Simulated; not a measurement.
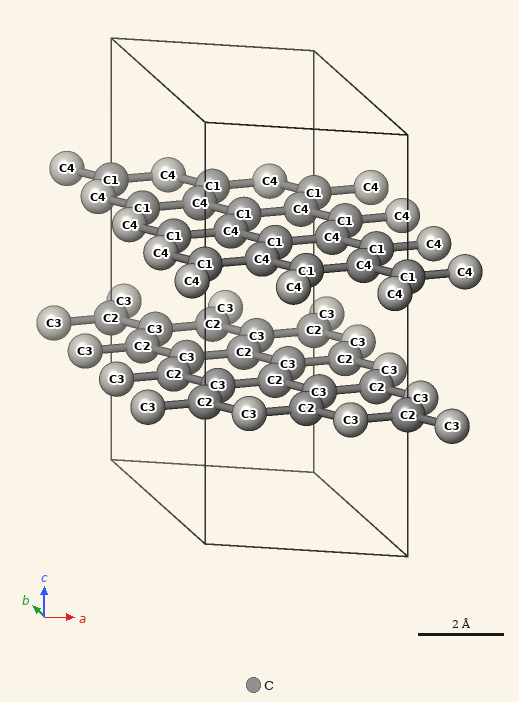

**Figure 1.** The input geometry of the first run (ball-and-stick view of the 2 × 3 repeat of the cell, with the vacuum cut short, seen slightly off an axis; neighbours outside the cell are drawn fainter; atoms are numbered from 1 in the order of the input). Near neighbours in the crystal (not all of them lie inside the picture): C has 3 C at 1.42 Å.

**C: a failed or faulty run and its cure**

System: C (4 atoms in the cell).
Method of the first run: DFT, PBE, dispersion d3bj, plane waves, PAW, Ueff = 30 eV on C f.

The structure derives from a Materials Project entry. Text and figures count atoms from 1; the logs count them from 0 in places.

**The input, the first run**
```yaml
crystal:
  lattice:
    - [2.456227506, 0.0, 0.0]
    - [-1.228113753, 2.1271554177, 0.0]
    - [0.0, 0.0, 24.1339601687]
  atoms:
    - { symbol: C, position: [0.0, 0.0, 0.57046877] }
    - { symbol: C, position: [0.0, 0.0, 0.42953123] }
    - { symbol: C, position: [0.33333333, 0.66666667, 0.42952456] }
    - { symbol: C, position: [0.66666667, 0.33333333, 0.57047544] }
basis:
  ecutwfc: 420
kpoints:
  mp_grid: { grid: [18, 18, 2] }
hamiltonian:
  xc: pbe
  dispersion: d3bj
  hubbard: { sites: [{ species: C, l: f, u_eff: 30.0 }] }
scf:
  occupations: { method: gaussian, width: 0.1 }
  max_iter: 50
output:
  forces: true
  eigenvalues: true
  stress: true
relax:
  adjacent_minimum: "off"
  f_tol: 0.01
  max_steps: 40
```

Launched with:
```bash
dft run input.yaml --threads 1 --pin off --max-ram 2560MiB --backend cpu --events-out ev --progress --plain --runs-dir out
```

Hardware: 1 thread of Arm Neoverse V1, 24 GiB of memory available, shared host.

**Output (the first run)**
```
Error: inconsistent input (hamiltonian.hubbard.sites[].l, hamiltonian.hubbard.sites[].shell): the file of C doesn't list 4f, and it can't be added: PBE doesn't bind the shell 4f of the free atom, whose level lies at +1.13 eV. Type an atom or ion with it (hamiltonian.pseudopotentials.projection_atoms), take another file or name another shell
```

Diagnose this run and give a change of the input that cures it.

A setting was made wrong on purpose: a U on a shell that isn't there (`hamiltonian.hubbard`). The program refused the input: “inconsistent input (hamiltonian.hubbard.sites[].l, hamiltonian.hubbard.sites[].shell): the file of C doesn't list 4f, and it can't be added: PBE doesn't bind the shell 4f of the free atom, whose level lies at +1.13 eV …”

A run of the same system that converges differs from this input as follows (lines with − go, lines with + come):
```diff
-  hubbard: { sites: [{ species: C, l: f, u_eff: 30.0 }] }
-  max_iter: 50
```

**Output, shortened to warnings, some set-up lines, iterations and results (the second run)**
```
Warning: output.stress: scf.convergence.dr2_threshold = 1e-7 eV (the SCF's general default) is looser than the 4e-10 eV advised for a printed stress (1e-10 eV for each atom of the cell: 4). What an SCF threshold leaves in a stress goes as its square root, and in the free energy as the threshold itself, and one threshold admits the most on a small cell: of the crystals measured, under no hybrid …
Basis set: ecut = 420 eV, 2379 PW (Γ), exchange–correlation on 36×36×324 points (8 copies of the dense FFT grid, shifted against one another)
Symmetry: 12 space group operations
k-points: 74 of 648
Initial density: superposition of atomic densities (neutral atoms: chi_scale 0, normalization atom), corrected by the library's trained network
[...]
SCF iter   1: F=—  HF=-1004.216713 eV  |F-HF|=—  |Δ(HF+E_count)|=         —  Δρ=1.73e-3  dr2=4.92e-3  ethr=1.77e-3  ⟨swp⟩=6.4  Hψ=5945  notcnv=0  defer=2
SCF iter   2: F=—  HF=-1004.218510 eV  |F-HF|=—  |Δ(HF+E_count)|=   1.80e-3  Δρ=8.40e-4  dr2=3.55e-3  ethr=3.07e-5  ⟨swp⟩=2.7  Hψ=2343  notcnv=0
SCF iter   3: F=—  HF=-1004.217558 eV  |F-HF|=—  |Δ(HF+E_count)|=   9.52e-4  Δρ=3.17e-4  dr2=4.61e-4  ethr=2.22e-5  ⟨swp⟩=2.6  Hψ=1662  notcnv=0
SCF iter   4: F=—  HF=-1004.217430 eV  |F-HF|=—  |Δ(HF+E_count)|=   1.28e-4  Δρ=8.00e-5  dr2=1.31e-5  ethr=2.88e-6  ⟨swp⟩=2.1  Hψ=1332  notcnv=0
SCF iter   5: F=-1004.217451 eV  HF=-1004.217451 eV  |F-HF|=1.37e-7  |Δ(HF+E_count)|=   2.11e-5  Δρ=6.41e-6  dr2=7.01e-8  ethr=8.21e-8  ⟨swp⟩=2.3  Hψ=1501  notcnv=0
SCF iter   6: F=-1004.217451 eV  HF=-1004.217451 eV  |F-HF|=5.31e-9  |Δ(HF+E_count)|=   1.87e-7  Δρ=1.84e-6  dr2=2.52e-9  ethr=4.38e-10  ⟨swp⟩=6.5  Hψ=4834  notcnv=0
SCF iter   7: F=-1004.217451 eV  HF=-1004.217451 eV  |F-HF|=8.48e-10  |Δ(HF+E_count)|=   6.16e-9  Δρ=1.20e-6  dr2=1.53e-9  ethr=1.57e-11  ⟨swp⟩=1.9  Hψ=3302  notcnv=0
SCF iter   8: F=-1004.217451 eV  HF=-1004.217451 eV  |F-HF|=5.43e-11  |Δ(HF+E_count)|=  1.97e-10  Δρ=1.91e-7  dr2=4.59e-11  ethr=9.54e-12  ⟨swp⟩=1.3  Hψ=2864  notcnv=0
SCF 1 converged in 8 iterations: F = -1004.217451 eV  dr2 = 4.59e-11
relax step   1: F+E_penalty+E_count = -1004.21745128 eV  Δ(F+E_penalty+E_count) = +0.000e0 eV  max|allowed force component| = 5.593e-3 eV/Å  Δτ_max = 0.0000 Å  (8 SCF iters, …
SCF iter   1: F=—  HF=-1004.217505 eV  |F-HF|=—  |Δ(HF+E_count)|=         —  Δρ=6.84e-7  dr2=2.39e-10  ethr=1.68e-12  ⟨swp⟩=2.9  Hψ=4157  notcnv=0
SCF iter   2: F=-1004.217451 eV  HF=-1004.217451 eV  |F-HF|=1.76e-9  |Δ(HF+E_count)|=   5.36e-5  Δρ=6.28e-7  dr2=2.65e-10  ethr=1.49e-12  ⟨swp⟩=5.4  Hψ=4002  notcnv=0
SCF 2 converged in 2 iterations: F = -1004.217451 eV  dr2 = 2.65e-10
relax step   2: F+E_penalty+E_count = -1004.21745128 eV  Δ(F+E_penalty+E_count) = +1.569e-10 eV  max|allowed force component| = 5.592e-3 eV/Å  Δτ_max = 0.0000 Å  (2 SCF …
SCF converged after 2 iterations
Free energy (F): -1004.217451 eV
Harris-Foulkes:  -1004.217451 eV  (|F-HF|=1.76e-9)
Internal energy: -1004.216755 eV  (E = F + TS)
E sigma→0 (E₀):  -1004.217103 eV
Entropy (-TS):   -0.000697 eV (-0.174 meV/atom)
Fermi energy:    -1.094069 eV
--- Per-component energies (eV) ---
  E_band       = -164.395247
  E_kinetic    = 364.843999
  E_local      = -10598.030891  (includes V_loc(G=0)·N_el)
  E_nonlocal   = 109.520149
  E_hartree    = 5112.375123
  E_xc         = -192.309727
  E_vxc        = -238.110156  (∫ρ·V_xc dr)
  E_paw        = -397.502477  (= ΣΔE_a)
  E_vpaw       = -27.368581  (= ΣTr[D̂ρ^β])
  E_aug_tail   = 0.000030  (compensation charges beyond the density's cutoff)
  E_ewald      = 4597.362016
  E_disp       = -0.474978  (pairwise vdW)
  E_smearing   = -0.000697  (= −TS)
  E_closure    = -0.000000  (closes the sum)
  Σ components = -1004.217451   (vs F -1004.217451, Δ=0.00e0)
--- Forces (eV/Å), atoms counted from 1 ---
  atom   1  C      0.00000000     0.00000000    -0.00559196
  atom   2  C     -0.00000000    -0.00000000     0.00559196
  atom   3  C      0.00000000     0.00000000    -0.00466096
  atom   4  C      0.00000000    -0.00000000     0.00466096
  max |Σ_I F_I| component: 0.00e0 eV/Å
--- Stress (GPa, compression-positive) ---
        1.356894      -0.000000      -0.000000
       -0.000000       1.356894      -0.000000
       -0.000000       0.000000      -0.005500
  P = ⅓ Tr σ = 0.9028 GPa (9.028 kbar)
--- Relaxed structure (2 steps of the walk, 2 accepted, 0 SCFs on fresh bases) ---
  F+E_penalty+E_count = -1004.21745128 eV   max|allowed force component| = 5.592e-3 eV/Å
  atoms:
    - { symbol: C, position: [0.0, 0.0, 0.5704687699999998] }
    - { symbol: C, position: [0.0, 0.0, 0.42953123] }
    - { symbol: C, position: [0.3333333333333333, 0.6666666666666666, 0.42952456] }
    - { symbol: C, position: [0.6666666666666665, 0.3333333333333333, 0.57047544] }
```

**The two runs side by side**

```tsv
quantity	the first run	the second run
outcome	refused	converged
free energy per atom (eV)	–	−251.0544
gap on the mesh (eV)	–	0.00
pressure (GPa)	–	0.90
volume per atom (Å³)	–	31.52
largest force (eV/Å)	–	0.006
SCF iterations	–	10
irreducible k-points	–	74
```

Notes on the second run: The program warns: the SCF threshold is looser than advised for the printed stress.
